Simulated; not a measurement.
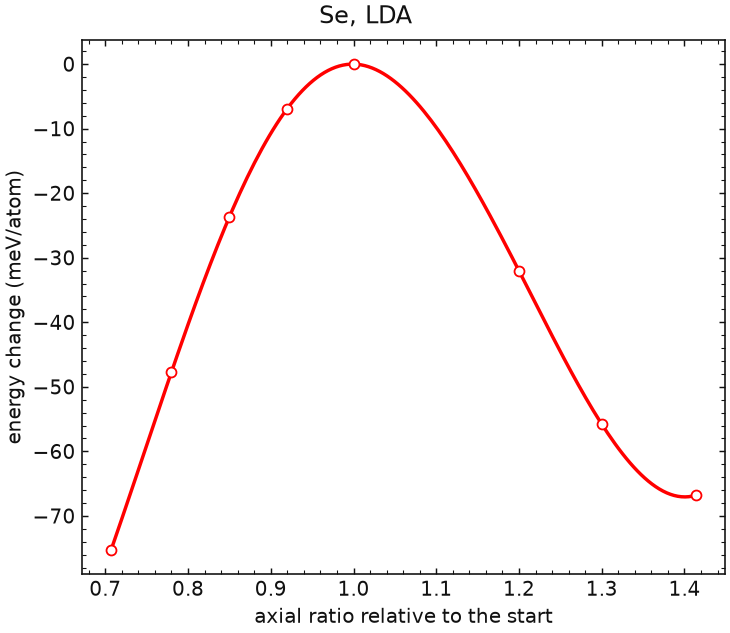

Plotted: energy change against relative axial ratio for Se, space group Fd-3m (No. 227).

Structure:
```yaml
crystal:
  lattice:
    - [0.00000, 3.12557, 3.12557]
    - [3.12557, 0.00000, 3.12557]
    - [3.12557, 3.12557, 0.00000]
  atoms:
    - { symbol: Se, position: [0.50000, 0.50000, 0.50000] }
    - { symbol: Se, position: [0.75000, 0.75000, 0.75000] }
```

How it was computed, with an electronic-structure code: deformation of a crystal at fixed volume, lengths along the axis scaled against those across it, fractional coordinates fixed, by plane-wave density functional theory with PAW datasets, free energies less that of the undisturbed cell, pressure positive in compression; scalar-relativistic. Level: LDA, no spin polarisation.

wave cutoff 420 eV; k mesh 14×14×14; occupations Gaussian; smearing width 0.15 eV; k shift (0, 0, 0) (mesh steps); start as given; path tetragonal; axis direction (0, 0, 1) (Cartesian unit vector).

From this curve and the settings, what does the calculation give for the pressure at the same points?

The pressure goes from −5.277 GPa at relative axial ratio 0.707 to −5.876 GPa at 1.414, not monotonically, with a high of −1.718 GPa at 1.000.

| axial ratio relative to the start | pressure (GPa) |
| --- | --- |
| 0.707 | −5.277 |
| 0.780 | −3.620 |
| 0.850 | −2.574 |
| 0.920 | −1.951 |
| 1.000 | −1.718 |
| 1.200 | −2.906 |
| 1.300 | −4.165 |
| 1.414 | −5.876 |

Caveats: reference crystal is not relaxed.

Time and hardware: 8 of the runs behind this (LDA single point; inputs of 2 atoms) needed 6.7 to 16 s of wall time each (median 14 s), on one thread (processor not recorded). Launch command: `dft run input.yaml --threads 1 --pin off --max-ram 1228MiB --backend cpu --events-out ev --progress --plain --runs-dir out`. The program was a development build.
